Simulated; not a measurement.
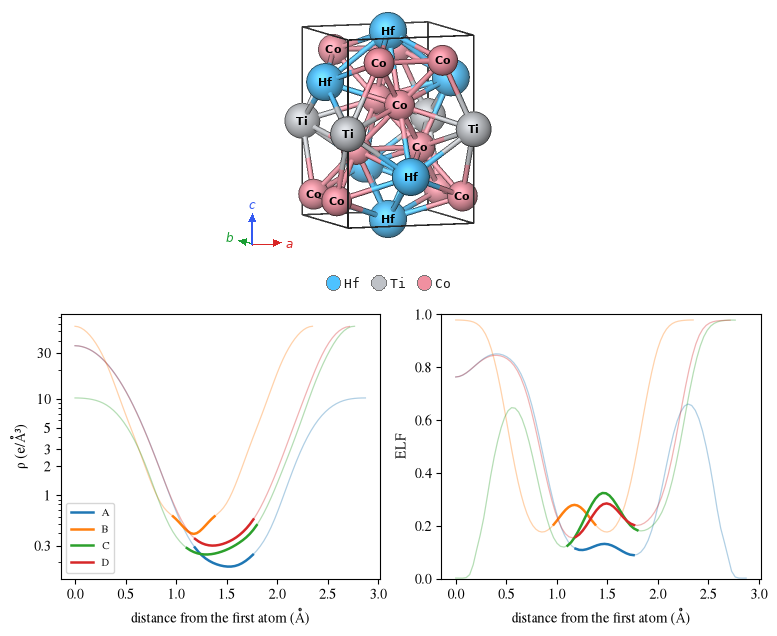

Figure. Hf3TiCo8. Valence electron density and ELF along straight lines between neighbouring atoms. Thin, pale parts lie inside the atomic spheres. The structure is drawn too.

Space group P-4m2; computed without spin polarisation.

Theory: DFT PBEsol, scalar-relativistic, plane waves, PAW.

In a PAW calculation such maps are meaningful between the atoms, not at the nuclei.

Question: Which curve belongs to which contact (Co–Co, Hf–Co, Hf–Ti and Ti–Co)? The first atom named is at distance zero.

Answer: Curve A: Hf–Ti (2.87 Å): the density is about 0.19 e/Å³ at the midpoint; the ELF is about 0.15 at the midpoint: no shared electron pair shows on this line. Curve B: Co–Co (2.35 Å): ρ at the midpoint is about 0.4 e/Å³; the ELF is about 0.30 at the midpoint; no shared electron pair shows on this line. Curve C: Ti–Co (2.77 Å): the density is about 0.25 e/Å³ at the midpoint; the ELF is about 0.30 at the midpoint. Curve D: Hf–Co (2.72 Å): ρ at the midpoint is about 0.3 e/Å³; the ELF is about 0.25 at the midpoint; no localised pair shows between them.

Cost: the PBEsol cell relaxation behind this (12 atoms in its input) took 9.6 min of wall time on 2 threads of Arm Neoverse V2, with a peak memory of 1.2 GiB. Launch command: `dft run input.yaml --threads 2 --pin off --max-ram 5120MiB --backend cpu --events-out ev --progress --plain --runs-dir out`. The host was shared, so the time is rough. The program was a development build.
